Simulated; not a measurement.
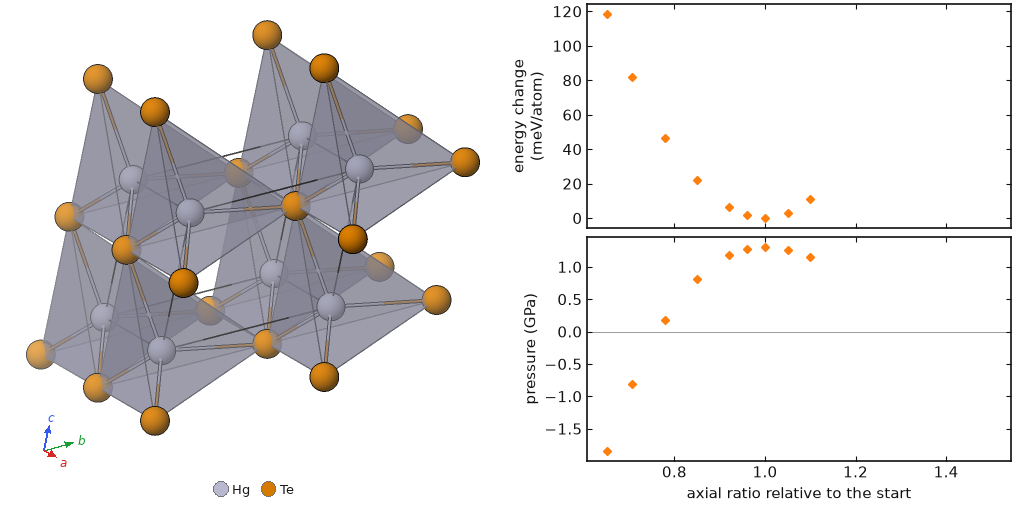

Plotted: energy change and pressure against relative axial ratio for HgTe, space group F-43m (No. 216). The cell is drawn beside the plot.

Structure:
```
CELL_PARAMETERS angstrom
0.00000 3.22350 3.22350
3.22350 0.00000 3.22350
3.22350 3.22350 0.00000
ATOMIC_POSITIONS crystal
Hg 0.00000 0.00000 0.00000
Te 0.75000 0.75000 0.75000
```

Method: deformation of a crystal at fixed volume, lengths along the axis scaled against those across it, fractional coordinates fixed, by plane-wave density functional theory with PAW datasets, free energies less that of the undisturbed cell, pressure positive in compression; scalar-relativistic. Level: PBEsol, no spin polarisation.

| setting | value |
| --- | --- |
| wave cutoff | 420 eV |
| k mesh | 14×14×14 |
| occupations | Gaussian |
| smearing width | 0.15 eV |
| k shift | (0, 0, 0) (mesh steps) |
| start | as given |
| path | tetragonal |
| axis direction | (0, 0, 1) (Cartesian unit vector) |

The points at relative axial ratio 1.200, 1.300, 1.414 and 1.500 are left out of the plot. What values does the calculation give there?

```json
{"axial ratio relative to the start": "1.200", "energy change (meV/atom)": "44", "pressure (GPa)": "0.791"}
{"axial ratio relative to the start": "1.300", "energy change (meV/atom)": "99", "pressure (GPa)": "0.315"}
{"axial ratio relative to the start": "1.414", "energy change (meV/atom)": "182", "pressure (GPa)": "-0.286"}
{"axial ratio relative to the start": "1.500", "energy change (meV/atom)": "251", "pressure (GPa)": "-0.772"}
```

Caveats: reference crystal is not relaxed.

Timing: 13 of the runs behind this (PBEsol single point; inputs of 2 atoms) took 19 to 47 s of wall time each (median 32 s), on one thread of Arm Neoverse V1. Launch command: `dft run input.yaml --threads 1 --pin off --max-ram 2560MiB --backend cpu --events-out ev --progress --plain --runs-dir out`. The hosts were shared, and the program was a development build.
